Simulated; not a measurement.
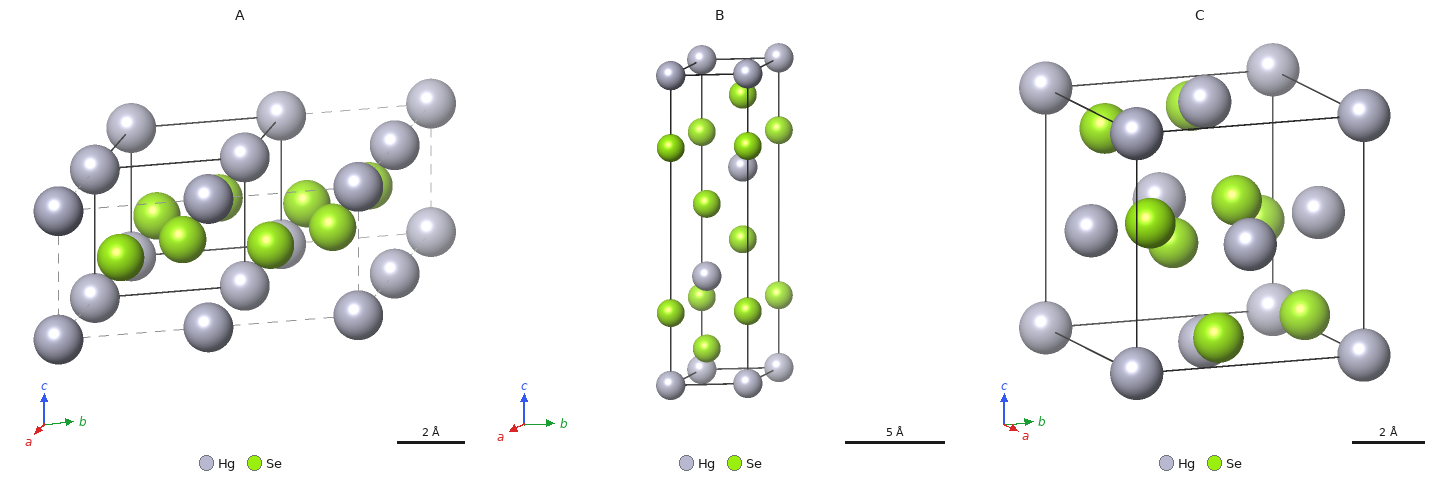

Three structures of HgSe2, each relaxed to rest (conventional cells in solid outline, small ones repeated, each panel with its own scale). Method: DFT PBE, scalar-relativistic, plane waves, PAW, without spin polarisation.

> Give the type and space group of each panel.

A: AlB₂ type, P6/mmm; B: cadmium chloride (CdCl₂) type, R-3m; C: pyrite, Pa-3.

> Which of these is lowest in energy, and how far above it do the others lie?

C, then B (+233 meV/atom) and A (+381 meV/atom), energies at zero smearing.

> Collect the results in a table.

| panel | structure | E − E(lowest) (meV/atom) | volume (Å³/atom) | gap (eV) |
| --- | --- | --- | --- | --- |
| C | Pa-3 | 0 | 26.9 | metal |
| B | R-3m | 233 | 24.3 | metal |
| A | P6/mmm | 381 | 25.4 | metal |

Some of these may be structure types tried for this composition rather than known phases, and the most stable form need not be among them. Gaps are taken on the k-mesh, the band path or extra points of each run.

Timing: 3 timed runs behind this (PBE cell relaxation; inputs of 3 to 12 atoms) took 89 s to 1.7 min of wall time each, on 1 to 2 threads of Arm Neoverse V1 or Intel Xeon at 2.7 GHz. The hosts were shared, so the times are rough. The program was a development build.
